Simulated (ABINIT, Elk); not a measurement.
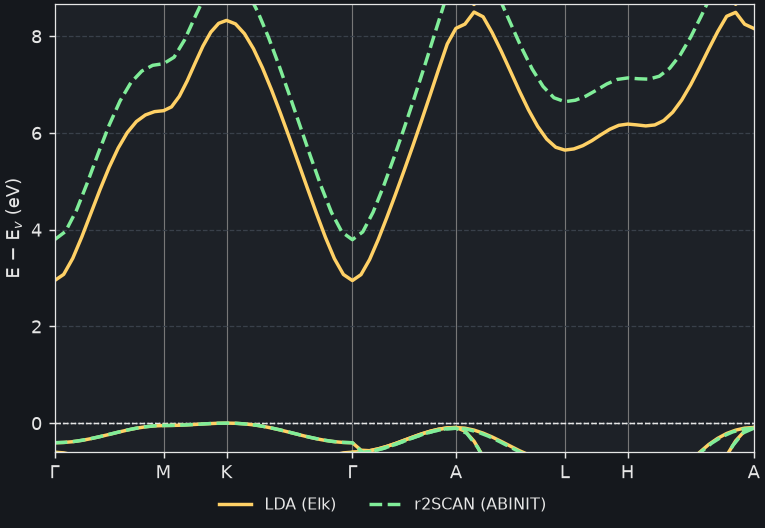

Band structures of MgO, space group P-6m2 (No. 187), 2 atoms in the cell (a = 2.938 Å, c = 2.680 Å (hexagonal axes)), by two methods on the same cell. Each is counted from its own valence-band top.

How do the methods compare?

Answer. LDA (Elk) gives a gap of 2.95 eV along the path and r2SCAN (ABINIT) gives a gap of 3.79 eV along the path.

Settings. LDA (Elk): all-electron APW+lo, no spin polarisation, no spin-orbit coupling, 10×10×10 k mesh, Fermi-Dirac smearing of 0.05 eV (Elk 11.2.3 (patched build)). r2SCAN (ABINIT): JTH PAW PBE v2.0, no spin polarisation, no spin-orbit coupling, 10×10×10 k mesh, 762 eV cutoff, Fermi-Dirac smearing of 0.05 eV (ABINIT 10.8.3 (patched build)).

Bands are joined in order of energy. The two runs differ in program as well. LDA, GGA and most meta-GGA functionals understate gaps. The usual form of MgO is rocksalt. r2SCAN (ABINIT): the PAW data sets were made with another functional.

Wall times with 2 atoms in the input: r2SCAN band structure in ABINIT, 2.4 min on one thread of Arm Neoverse V2. The hosts were shared, so the times are rough.
